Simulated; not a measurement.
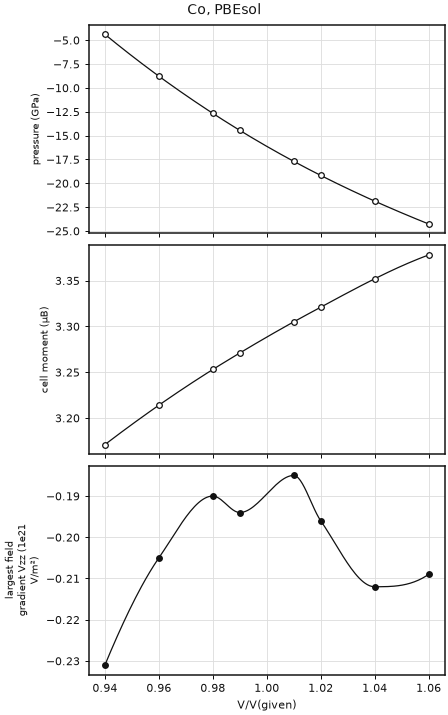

Plotted: pressure, cell moment and largest field gradient Vzz against V/V(given) for Co, space group P6_3/mmc (No. 194).

Cell as given: a = 2.519 Å, b = 2.519 Å, c = 4.091 Å, α = 90.00°, β = 90.00°, γ = 120.00°; 2 atoms.

Method: periodic Kohn-Sham DFT of a crystal at fixed atoms, scaled to the stated factor times the given cell; pressure positive in compression. Level: PBEsol, collinear spin. The state reached is ferromagnetic.

method frozen-core PAW; relativity scalar; k mesh 19×19×10; occupations Fermi–Dirac; smearing width 0.05 eV; wave cutoff 420 eV; PAW set soft_2.

V(given) is 11.24 Å³/atom.

Tabulate the plotted points.

```json
{"V/V(given)": "0.94", "pressure (GPa)": "-4.4", "cell moment (μB)": "3.171", "largest field gradient Vzz (1e21 V/m²)": "-0.231"}
{"V/V(given)": "0.96", "pressure (GPa)": "-8.8", "cell moment (μB)": "3.214", "largest field gradient Vzz (1e21 V/m²)": "-0.205"}
{"V/V(given)": "0.98", "pressure (GPa)": "-12.7", "cell moment (μB)": "3.253", "largest field gradient Vzz (1e21 V/m²)": "-0.190"}
{"V/V(given)": "0.99", "pressure (GPa)": "-14.5", "cell moment (μB)": "3.271", "largest field gradient Vzz (1e21 V/m²)": "-0.194"}
{"V/V(given)": "1.01", "pressure (GPa)": "-17.7", "cell moment (μB)": "3.305", "largest field gradient Vzz (1e21 V/m²)": "-0.185"}
{"V/V(given)": "1.02", "pressure (GPa)": "-19.2", "cell moment (μB)": "3.321", "largest field gradient Vzz (1e21 V/m²)": "-0.196"}
{"V/V(given)": "1.04", "pressure (GPa)": "-21.9", "cell moment (μB)": "3.352", "largest field gradient Vzz (1e21 V/m²)": "-0.212"}
{"V/V(given)": "1.06", "pressure (GPa)": "-24.3", "cell moment (μB)": "3.378", "largest field gradient Vzz (1e21 V/m²)": "-0.209"}
```

Limits of the calculation: PAW files made with PBE; no gap: field gradients move with the k mesh; the volumes run don't bracket the minimum of the energy, so any equilibrium value is extrapolated; the moment on Co can depend on the start; the atomic fractions, and in a volume scan the shape, are frozen while scaling, which makes layered, chain and framework solids too stiff.

Timing: 8 timed runs behind this (inputs of 2 atoms) took 17 to 23 s of wall time each (median 19 s), on one thread of Arm Neoverse V1 or Arm Neoverse V2. Launch command: `dft run input.yaml --threads 1 --pin off --max-ram 3072MiB --backend cpu --events-out ev --progress --plain --runs-dir out`. The hosts were shared, so the times are rough. The program was a development build.
